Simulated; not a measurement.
The structure in question:

```cif
data_structure
_symmetry_space_group_name_H-M 'P 1'
_symmetry_Int_Tables_number 1
_cell_length_a 3.0196
_cell_length_b 4.2703
_cell_length_c 3.0196
_cell_angle_alpha 90.000
_cell_angle_beta 90.000
_cell_angle_gamma 90.000
_cell_volume 38.94
loop_
_atom_site_label
_atom_site_type_symbol
_atom_site_fract_x
_atom_site_fract_y
_atom_site_fract_z
_atom_site_occupancy
Mg1 Mg 0.00000 0.00000 0.00000 1
O1 O 0.50000 0.00000 0.40633 1
Mg2 Mg 0.50000 0.50000 0.50000 1
O2 O 0.00000 0.50000 0.90633 1
```

What does this file describe?

Answer. Chemical formula MgO. Space group: Imm2 (No. 44). Lattice: body-centred orthorhombic. With Z = 2, the cell contains 2 Mg, 2 O. The polyhedra are MgO6 octahedra; they share corners and edges. About every Mg there are six O in a distorted octahedral arrangement at 1.95 to 2.34 Å. O is coordinated by six Mg in a distorted octahedral arrangement at 1.95 to 2.34 Å. The bonds build a three-dimensional framework.

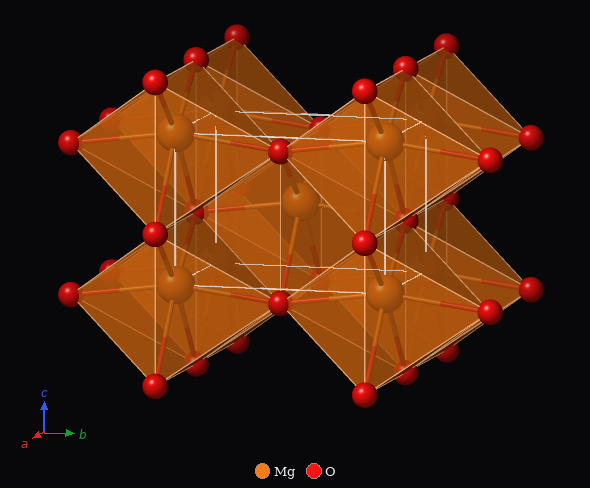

The crystal in a polyhedral representation, seen slightly off an axis. One conventional unit cell is framed, with atoms on its boundary repeated. Some atoms of the next cells are drawn as well.

Starting structure: a measured structure from the Crystallography Open Database. The cell was then strained or its atoms displaced on purpose. It was run through an electronic-structure code as a DFT input.

At this level of theory the run's own cell isn't at rest (force components up to 1.0 eV/Å), so its distances can differ from those at equilibrium, the more so the softer the solid.

The PBEsol single point behind this (2 atoms in its input) took 3.8 s of wall time on one thread of Arm Neoverse V2, with a peak memory of 0.31 GiB. The command was `dft run input.yaml --threads 1 --pin off --max-ram 2560MiB --backend cpu --events-out ev --progress --plain --runs-dir out`. The host was shared, so the time is rough. The program was a development build.
